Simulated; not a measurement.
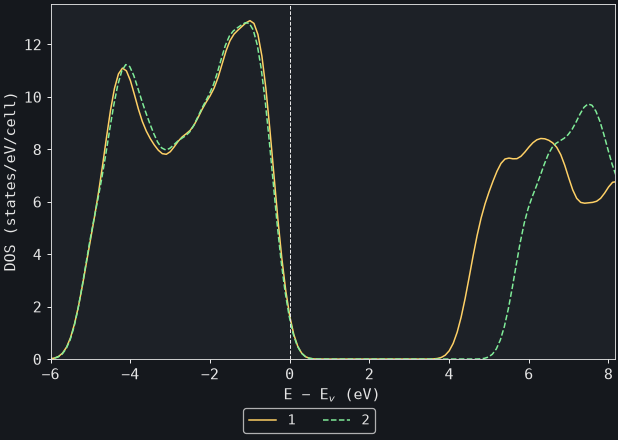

Total densities of states of monoclinic HfO₂, space group P2_1/c, 12 atoms in the cell (a = 5.12 Å, b = 5.19 Å, c = 5.28 Å, α = 90.00°, β = 99.35°, γ = 90.00°), by two methods on the same cell. The DOS curves are built from the levels of the k mesh with Gaussians 0.55 eV wide, which also blur the band edges; ripples of that width can come from the mesh. Each is counted from its own valence-band top.

### Which curve is which? The methods: PBE, r2SCAN+U (3.5 eV).

1 is PBE; 2 is r2SCAN+U (3.5 eV). PBE gives a gap of 4.15 eV and r2SCAN+U (3.5 eV) gives a gap of 5.33 eV.

Settings. PBE: built-in PAW, no spin polarisation, no spin-orbit coupling, 5×5×5 k mesh, 420 eV cutoff, Fermi-Dirac smearing of 0.05 eV. r2SCAN+U (3.5 eV): Hf d U = 3.5 eV, built-in PAW, no spin polarisation, no spin-orbit coupling, 5×5×5 k mesh, 500 eV cutoff, Fermi-Dirac smearing of 0.05 eV.

Gaps are the smallest over all k points computed. The cell is at 6 GPa in PBE and 5 GPa in r2SCAN+U (3.5 eV). Spin-orbit coupling is left out, which matters for Hf. PBE: the k mesh misses the band edges, so the gap on the mesh is wider than the one along the path. LDA, GGA and most meta-GGA functionals understate gaps. r2SCAN+U (3.5 eV): the PAW data sets were made with another functional.

Wall times with 12 atoms in the input: PBE band structure, 47 s on 4 threads of Intel Xeon at 2.5 GHz (Skylake/Cascade Lake); r2SCAN+U band structure, 63 s on 2 threads of Intel Xeon at 2.6 GHz (Ice Lake). This isn't a like-for-like benchmark. The hosts were shared, so the times are rough. The program was a development build.
